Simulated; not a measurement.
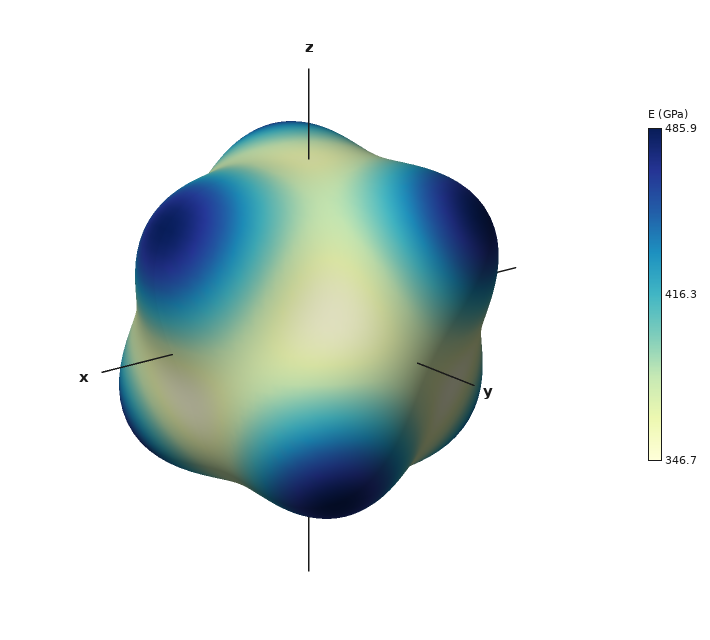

The plot gives the computed Young's modulus as a surface whose radius and colour give its value in each direction for Ta₂N, space group P-31m (No. 162).

Structure:
```
CELL_PARAMETERS angstrom
5.26411 0.00000 0.00000
-2.63205 4.55885 0.00000
0.00000 0.00000 4.91462
ATOMIC_POSITIONS crystal
Ta 0.66703 0.66703 0.75265
Ta 0.00000 0.33297 0.75265
Ta 0.33297 0.00000 0.75265
Ta 0.33297 0.33297 0.24735
Ta 0.00000 0.66703 0.24735
Ta 0.66703 0.00000 0.24735
N 0.66667 0.33333 0.50000
N 0.33333 0.66667 0.50000
N 0.00000 0.00000 0.00000
```

Calculation: elastic stress-strain coefficients at zero temperature from small strains of the given cell, Voigt order xx yy zz yz xz xy, Cartesian axes of the cell vectors; plane waves with PAW datasets, Γ-centred k mesh. Level: PBEsol, no spin polarisation.

- wave cutoff: 420 eV
- k mesh: 12×12×8
- occupations: Fermi–Dirac
- smearing width: 0.15 eV
- ions: relaxed
- strain amplitude: 0.005

### Between which limits does E lie over all directions?

Over all directions E runs from 347 to 486 GPa, a ratio of 1.40.

### What is E along the Cartesian axes and along their diagonal?

E is 373 GPa along x, 373 GPa along y and 362 GPa along z, and 374 GPa along the body diagonal x + y + z.

Keep in mind: metal sensitive to the k mesh; no spin polarisation, a magnetic state may lie lower.
